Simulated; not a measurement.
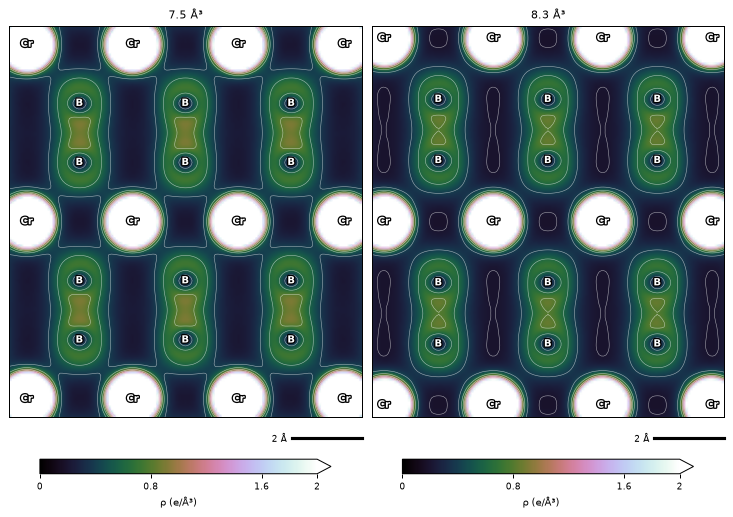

CrB2. The valence pseudo-density of cells scaled evenly to different volumes (given per atom above each panel), on the (110) plane of each (indices in the axes of the cell below), at one length scale and on one colour scale.

Spin-polarised.

Theory: Kohn-Sham DFT of a periodic cell, PBE, built-in PAW.

In a PAW calculation such maps are meaningful between the atoms, not at the nuclei.

The largest cell:

```xyz
3
Lattice="3.0283 0.0000 0.0000 -1.5141 2.6225 0.0000 0.0000 0.0000 3.1302" Properties=species:S:1:pos:R:3 pbc="T T T"
Cr    0.0000    0.0000    0.0000
B     1.5141    0.8742    1.5651
B     0.0000    1.7484    1.5651
```

| volume (Å³/atom) | B–B contact in the plane (Å) | ρ at its midpoint (e/Å³) | pressure (GPa) | largest moment (μB) | 
| --- | --- | --- | --- | --- |
| 7.50 | 1.692 | 0.876 | 6.1 | 0.96 | 
| 7.82 | 1.715 | ? | ? | ? | 
| 8.29 | 1.748 | 0.798 | −15.4 | 1.57 | 

### Estimate the missing row, and compare with the calculation.

Over the known rows ln ρ falls by 1.67 per Å of B–B distance (the line through the two), which gives 0.843 e/Å³ at 1.715 Å; the calculation gives 0.844 e/Å³. For the pressure, a straight line in volume between the neighbouring rows gives −2.6 GPa; the calculation gives −4.4, lower because pressure rises ever faster on compression. For the largest moment, a straight line in volume between the neighbouring rows gives 1.21 μB; the calculation gives 1.18.

Time and hardware: 3 timed runs behind this (PBE single point; inputs of 3 atoms) took 12 to 19 s of wall time each, on one thread of Intel Xeon at 2.3 GHz. Launch command: `dft run input.yaml --threads 1 --pin off --max-ram 3584MiB --backend cpu --events-out ev --progress --plain --runs-dir out`. The hosts were shared, so the times are rough. The program was a development build.
